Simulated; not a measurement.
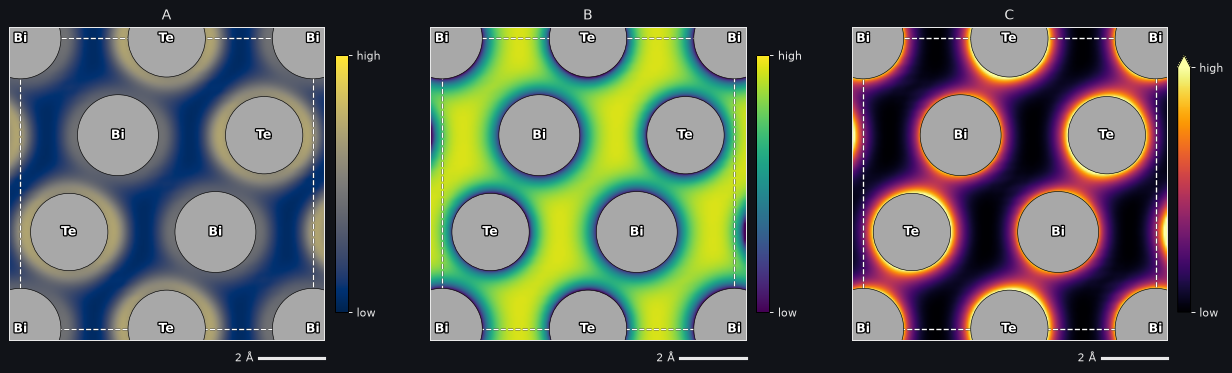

BiTe: 3 fields on the (110) plane of the conventional cell, with unlabelled colour scales. Grey discs cover the atomic cores.

Space group R-3m; a cell that goes back to a database of computed crystals (as listed there, or changed since), not necessarily the ambient phase; computed without spin polarisation.

Theory: DFT PBE, scalar-relativistic, plane waves, PAW.

Q: The panels show electron localisation function, electrostatic potential energy of an electron and valence pseudo-density in some order. Assign them.

A: Panel A: electron localisation function. Panel B: electrostatic potential energy of an electron (low next to the atoms, rising into the space between them). Panel C: valence pseudo-density. From the grid: Bi–Te (3.31 Å): ρ at the midpoint is about 0.19 e/Å³; the ELF peaks at about 0.65 in the valence shell of Te, 1.3 Å from its nucleus, and drops to about 0.35 between the two atoms.

Timing: the PBE single point behind this (2 atoms in its input) took 67 s of wall time on one thread of Arm Neoverse V1, with a peak memory of 0.79 GiB. The host was shared, so the time is rough. The program was a development build.
